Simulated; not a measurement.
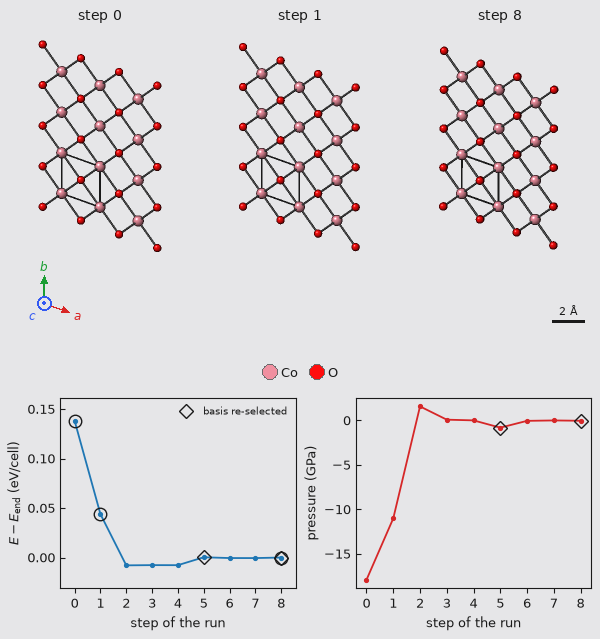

Frames of a relaxation of a crystal of CoO (set up in I4/mmm), marked on the history of the run. The picture is a ball-and-stick view of the cell of the calculation, repeated 2 × 3 × 1 with one cell outlined, seen along the c axis.

Case: relaxed functional: LDA.

Theory: DFT LDA, scalar-relativistic, plane waves, PAW. (plane-wave cutoff 420 eV; k-point mesh 20 × 20 × 20; occupations gaussian; smearing width 0.1 eV; collinear spin; cell and atoms relaxed; force threshold 0.01 eV/Å; at most 60 steps)

What happens along the run?

Answer. Over 6 accepted moves (8 points after the start) the energy falls by 0.138 eV per cell of the calculation. All forces vanish by symmetry, so only the cell relaxes. Pressure: −17.92 GPa at the start and −0.04 GPa at the end. At 2 points the geometry stayed and the basis and grid were re-selected for the new cell (energy shift of 8.0 meV per cell of the calculation at most each time). No atom moves by more than 0.005 Å relative to the cell. The drawn cell changes as follows: a = b = c 2.998 → 2.881 Å (−3.9 %), α 119.6° → 120.0°, β 119.6° → 120.0°, γ 90.7° → 90.0°; the volume changes by −11.8 %. Some distances before and after: Co–O 2.133 → 2.037 Å, Co–O 2.107 → 2.037 Å. The space group (tolerance 0.01 Å) goes from I4/mmm (No. 139) to Fm-3m (No. 225). The run took 14 min on 1 thread of Intel(R) Xeon(R) Processor @ 2.50GHz (Skylake/Cascade Lake), with other jobs on the host, peak memory 0.72 GiB. Energy changes below include the shifts from bases selected anew. From step 0 to 1: volume −5.1 %, energy −94.3 meV per cell of the calculation. From step 1 to 8: volume −7.1 %, energy −43.8 meV per cell of the calculation.
